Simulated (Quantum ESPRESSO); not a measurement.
# Ge: 7 runs along one coordinate

System: Ge (Fd-3m, 2 atoms in the cell).
Method: Kohn-Sham DFT of a periodic cell, r2SCAN, SG15 PBE 1.2, no spin polarisation (Quantum ESPRESSO 7.5).

The 7 runs differ only in the geometry, by an even scaling of the cell at fixed fractional positions. The structure derives from an entry of the Crystallography Open Database.

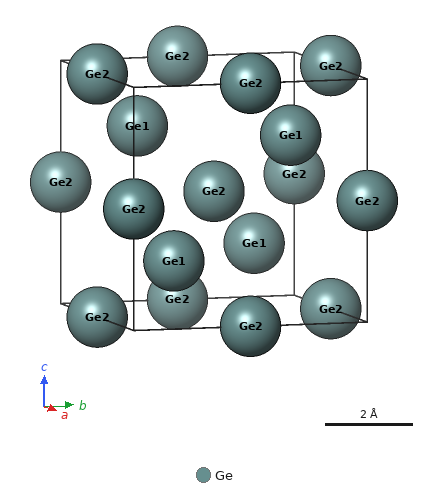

Figure 1. The structure of run 4 (spheres-only view of the cell 4 times as large as that of the calculation, set on its symmetry axes, seen slightly off an axis; atoms are numbered from 1 in the order of the input). An atom can appear more than once, as a periodic image.

**Input of run 4**
```
&CONTROL
  calculation = 'scf'
  prefix = 'pwscf'
  outdir = './tmp'
  pseudo_dir = './pseudo'
  tstress = .true.
  disk_io = 'nowf'
/
&SYSTEM
  ibrav = 0
  nat = 2
  ntyp = 1
  ecutwfc = 70
  nbnd = 21
  input_dft = 'r2scan'
  occupations = 'smearing'
  smearing = 'fd'
  degauss = 0.00367493
  nosym = .true.
  nr1 = 48
  nr2 = 48
  nr3 = 48
/
&ELECTRONS
  conv_thr = 1d-08
  electron_maxstep = 120
  mixing_beta = 0.5
/
ATOMIC_SPECIES
Ge    72.6300 Ge_ONCV_PBE-1.2.upf
CELL_PARAMETERS angstrom
   0.0000000000    2.8289100000    2.8289100000
   2.8289100000    0.0000000000    2.8289100000
   2.8289100000    2.8289100000    0.0000000000
ATOMIC_POSITIONS crystal
Ge     0.7500000000    0.7500000000    0.7500000000
Ge     0.5000000000    0.5000000000    0.5000000000
K_POINTS automatic
6 6 6 0 0 0
```

Command:
```bash
OMP_NUM_THREADS=1 mpirun -n 2 pw.x -nk 2 -in pw.in > pw.out
```

Lattice vectors (Å) and fractional positions of run 4:
```
   0.000000    2.828910    2.828910
   2.828910    0.000000    2.828910
   2.828910    2.828910    0.000000
Ge  0.750000  0.750000  0.750000
Ge  0.500000  0.500000  0.500000
```

Run 2 differs from it as follows:
```diff
-   0.0000000000    2.8289100000    2.8289100000
-   2.8289100000    0.0000000000    2.8289100000
-   2.8289100000    2.8289100000    0.0000000000
+   0.0000000000    2.7906767997    2.7906767997
+   2.7906767997    0.0000000000    2.7906767997
+   2.7906767997    2.7906767997    0.0000000000
```

**Results, with one run withheld**

```csv
run,volume per atom (Å³),"free energy per atom, from the lowest run given (meV)",pressure (GPa),gap on the mesh (eV)
1,21.281,9.31,3.37,0.41
2,21.733,?,?,?
3,22.186,0.00,0.08,0.00
4,22.639,1.69,−1.33,0.00
5,23.092,7.27,−2.64,0.00
6,23.545,16.37,−3.81,0.00
7,23.997,28.56,−4.84,0.00
```

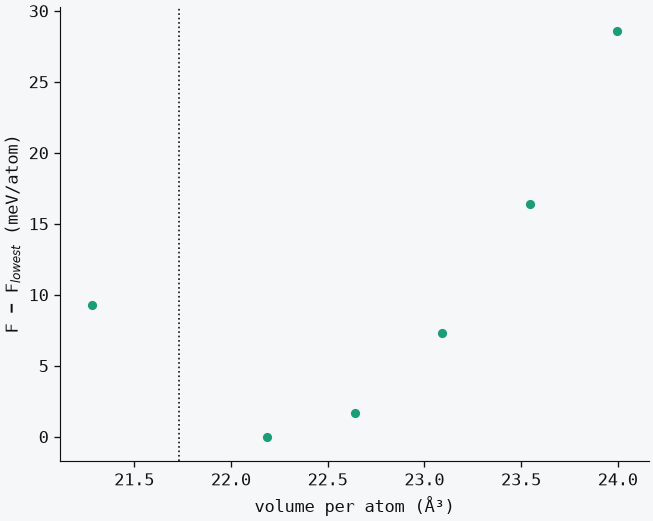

Figure 2. Free energy per atom of the runs given; the dotted line marks run 2.

Fit the runs given and predict run 2.

A cubic polynomial in V^(−2/3) (the Birch–Murnaghan form), fitted to the 6 runs given, misses them by at most 0.03 meV per atom. With x = V^(−2/3) − 0.12451 Å⁻², it reads F = 2.858 − 2859.1 x + 7.1079e+05 x² − 2.0689e+06 x³ (meV per atom). At run 2 it gives 2.39 meV per atom, and the run itself gives 2.33. The slope of the fit gives a pressure −dF/dV of 1.63 GPa there, and the run prints 1.57 GPa. The two needn't agree exactly: the fit is approximate, and the printed stress carries an error of its own. The fit has its minimum at 22.216 Å³ per atom, where V d²F/dV² gives 71.7 GPa: the bulk modulus at this level, since symmetry fixes the shape and the positions. The gap on the mesh lies between 0.00 eV (run 3) and 0.41 eV (run 1); run 2 has 0.21 eV. These are gaps of this functional on this mesh, which can miss the band edges; they aren't the measured gap.

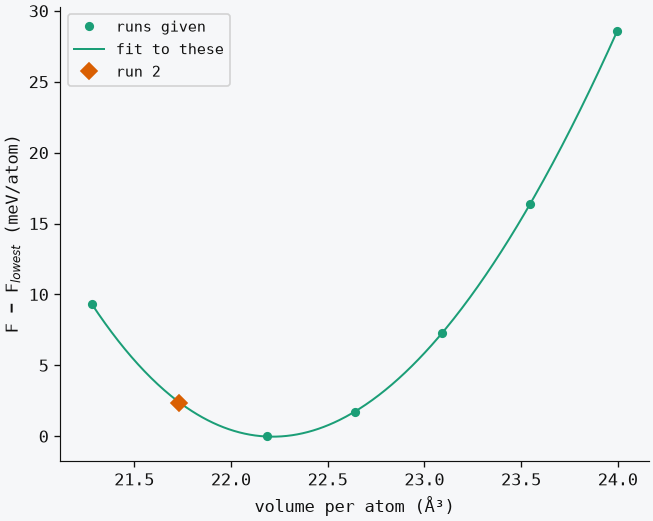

Figure 3. The fit and the withheld run.

**Some lines of the output (run 2)**
```
[...]
     total energy              =    -281.07856298 Ry
     total energy              =    -281.33861212 Ry
     total energy              =    -281.35556198 Ry
     total energy              =    -281.35690705 Ry
     total energy              =    -281.35732190 Ry
     total energy              =    -281.35737513 Ry
     total energy              =    -281.35737678 Ry
     total energy              =    -281.35737700 Ry
     total energy              =    -281.35737704 Ry
     the Fermi energy is    11.5200 ev
!    total energy              =    -281.35737704 Ry
     The total energy is F=E-TS. E is the sum of the following terms:
     Computing stress (Cartesian axis) and pressure
          total   stress  (Ry/bohr**3)                   (kbar)     P=       15.68
```

Notes: Further notes kept with the run: potentials made for another functional. Points of doubt noted for this run: coarse mesh; potentials made for another functional.

Time and hardware: 7 timed runs behind this (r2SCAN single point; inputs of 2 atoms) needed 2.5 to 2.7 min of wall time each (median 2.6 min), on 2 MPI ranks of Intel Xeon 6975P-C (Granite Rapids). The hosts were shared with other jobs, which can slow a run.
